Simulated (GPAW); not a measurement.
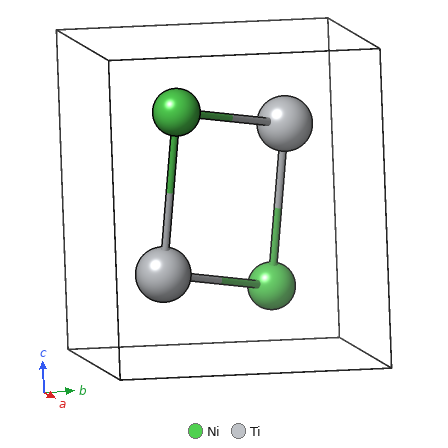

System: TiNi, space group P2_1/m (No. 11). The picture shows the conventional cell.

Input of the run:
```
from ase import Atoms
from ase.eos import EquationOfState
from ase.io import Trajectory
from ase.units import GPa
from ase.parallel import parprint
from gpaw import GPAW, PW, setup_paths

setup_paths.insert(0, '.')

atoms = Atoms(['Ni', 'Ni', 'Ti', 'Ti'],
              cell=[[2.8837, 0.0, 0.0],
                    [0.0, 4.1062, 0.0],
                    [-0.6445746915, 0.0, 4.6226773873]],
              scaled_positions=[[0.0387, 0.75, 0.1748],
                                [0.9613, 0.25, 0.8252],
                                [0.5887, 0.25, 0.2816],
                                [0.4113, 0.75, 0.7184]],
              pbc=True)
atoms.set_initial_magnetic_moments([1.0, 1.0, 1.0, 1.0])

traj = Trajectory('eos.traj', 'w')
volumes, energies = [], []
for x in [0.94, 0.96, 0.98, 1.0, 1.02, 1.04, 1.06]:
    a = atoms.copy()
    a.set_cell(atoms.cell * x**(1 / 3), scale_atoms=True)
    calc = GPAW(mode=PW(600),
                xc='PBEsol',
                kpts={'size': (9, 7, 6), 'gamma': True},
                occupations={'name': 'fermi-dirac', 'width': 0.05},
                nbands=49,
                convergence={'density': 1e-05, 'energy': 1e-05},
                maxiter=150,
                txt=f'eos-{x:.2f}.txt')
    a.calc = calc
    energies.append(a.get_potential_energy(force_consistent=True))
    volumes.append(a.get_volume())
    p = -a.get_stress()[:3].mean() / GPa
    calc.write(f'eos-{x:.2f}.gpw')
    traj.write(a)
    parprint(f'{x:.2f} {volumes[-1]:10.4f} A^3 {energies[-1]:14.6f} eV {p:9.3f} GPa', flush=True)

v0, e0, B = EquationOfState(volumes, energies, eos='birchmurnaghan').fit()
parprint(f'V0 = {v0:.4f} A^3, E0 = {e0:.6f} eV, B0 = {B / GPa:.2f} GPa')
```

Launched with:
```bash
gpaw-setup -f PBEsol Ni Ti
OMP_NUM_THREADS=1 mpirun -n 4 gpaw python run.py
```

Computed with GPAW 26.7.0: PAW DFT in plane waves, on a grid or in atomic orbitals, collinear spins; energies at scaled volumes of the given cell, shape and fractions fixed, counted from the fit's minimum, third-order Birch-Murnaghan fit. Level: PBEsol, collinear spin.

- k mesh: 9×7×6
- occupations: Fermi–Dirac
- smearing width: 0.05 eV
- potentials: PAW data sets made by gpaw setup for the functional
- wave cutoff: 600 eV
- program settings: basis pw

Predict the energy and pressure against volume. The volume takes the values 12.86, 13.14, 13.41, 13.68, 13.96, 14.23, 14.51 Å³/atom.

A third-order Birch–Murnaghan fit gives V0 = 13.30 Å³/atom, B0 = 177 GPa and B′ = 4.2. The energy is 8.39 meV/atom at volume 12.86 Å³/atom and 52.00 meV/atom at 14.51 Å³/atom; the lowest computed point is at volume 13.41 Å³/atom (0.50 meV/atom), in a single well. The pressure falls from 5.73 GPa at volume 12.86 Å³/atom to −13.36 GPa at 14.51 Å³/atom, and changes sign near 13.26 Å³/atom.

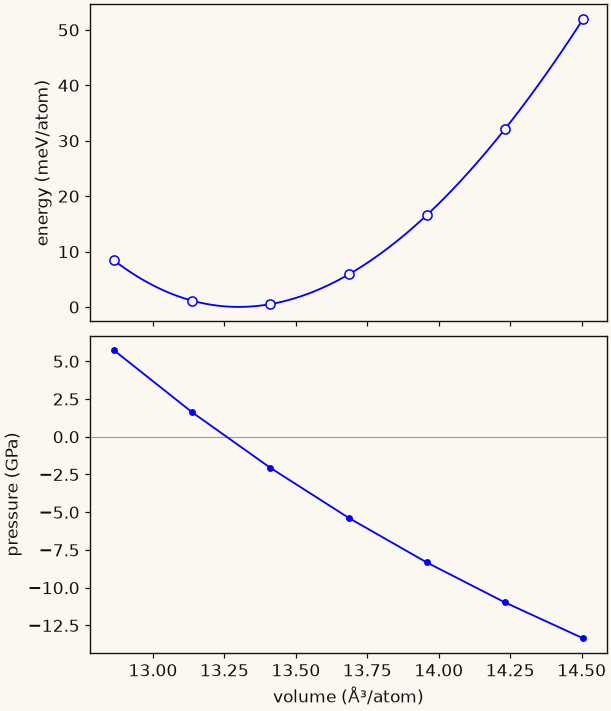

Keep in mind: nickel data set pressure off other codes; the atomic fractions, and in a volume scan the shape, are frozen while scaling, which makes layered, chain and framework solids too stiff.

Time and hardware: the PBEsol equation of state behind this (4 atoms in its input) took 11 min of wall time on 4 MPI ranks of AMD EPYC 9R45 (Zen 5). The host was shared with other jobs.
